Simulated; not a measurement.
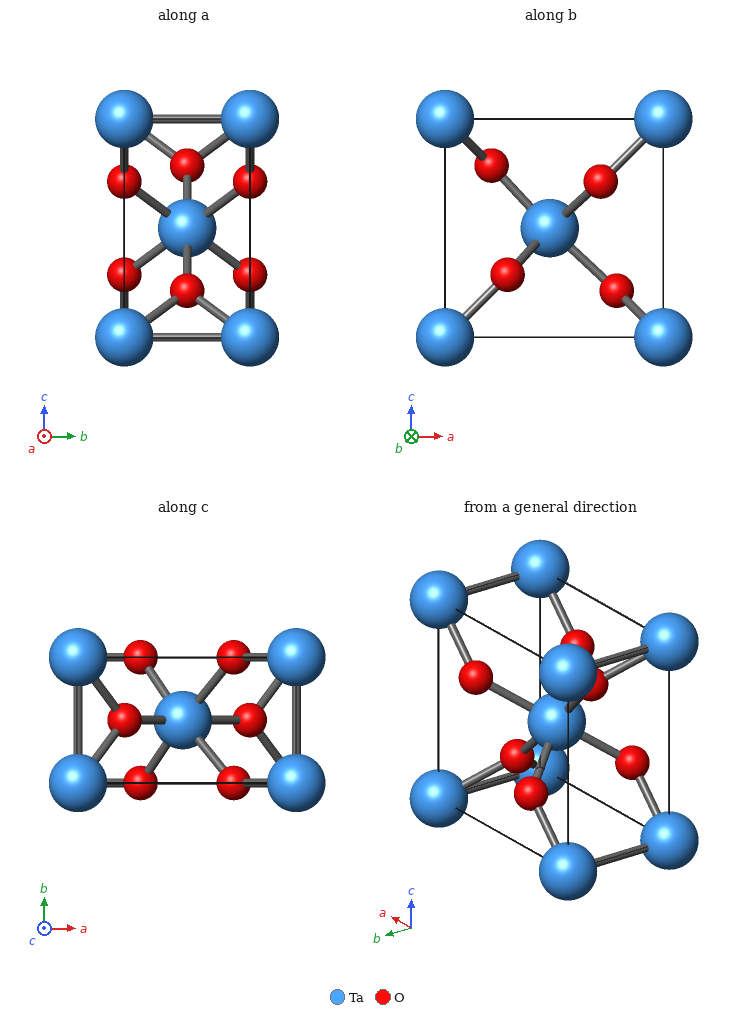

This ball-and-stick model is shown along the a axis, along the b axis, along the c axis and from a general direction. The wireframe shows the conventional unit cell.

Sticks mark O–Ta up to 2.53 Å, Ta–Ta up to 3.13 Å (cut-off distances).

Q: What ratio of elements does the structure have?

A: TaO₂. The cell holds 2 Ta, 4 O, counting shared atoms by their share.

Q: What is the Hermann-Mauguin symbol of the space group?

A: Pm (No. 6).

Q: What is O bonded to?

A: Each O has three Ta.

Q: In how many dimensions do the bonds extend?

A: The bonds build a three-dimensional framework.

Provenance: a structure listed in the Materials Project. The cell was then strained or its atoms displaced on purpose. The program was used for an electronic-structure calculation on it.

At this level of theory the run's own cell isn't at rest (force components up to 3.0 eV/Å), so its distances can differ from those at equilibrium, the more so the softer the solid.

Timing: the PBEsol single point behind this (6 atoms in its input) took 40 s of wall time on one thread of Intel Xeon 6975P-C (Granite Rapids), with a peak memory of 0.97 GiB. The host was shared with other jobs. The program was a development build.
